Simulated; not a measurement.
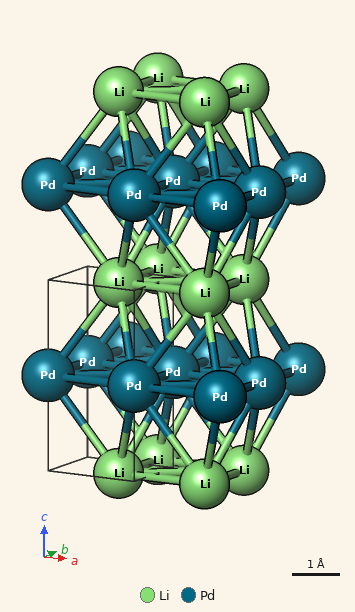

The starting point is a symmetric starting cell of LiPd. A ball-and-stick model of the cell of the calculation, repeated 2 × 2 × 2 with one cell outlined, seen slightly off an axis.

Computed with DFT PBE, scalar-relativistic, plane waves, PAW. Set-up: plane-wave cutoff 420 eV; k-point mesh 18 × 18 × 10; occupations gaussian; smearing width 0.1 eV; no spin polarisation.

The variant: The cell is strained by +6.3 % along c and +3.3 % across it (volume +13.3 %), the atoms keeping their fractional coordinates. No relaxation follows. The starting cell wasn't computed here and needn't be at equilibrium, so pressure and forces aren't due to the change alone.

Predict the response.

The pressure is −6.0 GPa (not all of it need come from the change, since the unchanged cell can be under pressure at this level too). The principal stresses (compression positive) are −7.1 GPa along c and −5.4 GPa across it. All forces vanish by symmetry. Some distances before and after: Li–Pd 2.618 → 2.753 Å, Li–Li 2.767 → 2.857 Å, Pd–Pd 2.767 → 2.857 Å. The space group stays P-6m2 (No. 187).

Drawn alike, the variant:

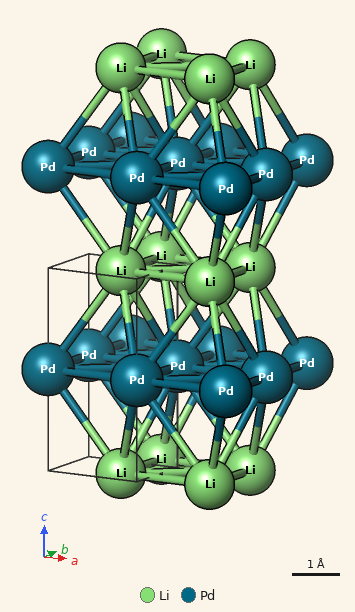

Cost: the PBE single point behind this (2 atoms in its input) took 12 s of wall time on one thread (processor not recorded). Command: `dft run input.yaml --threads 1 --pin off --max-ram 1331MiB --backend cpu --events-out ev --progress --plain --runs-dir out`. The program was a development build.
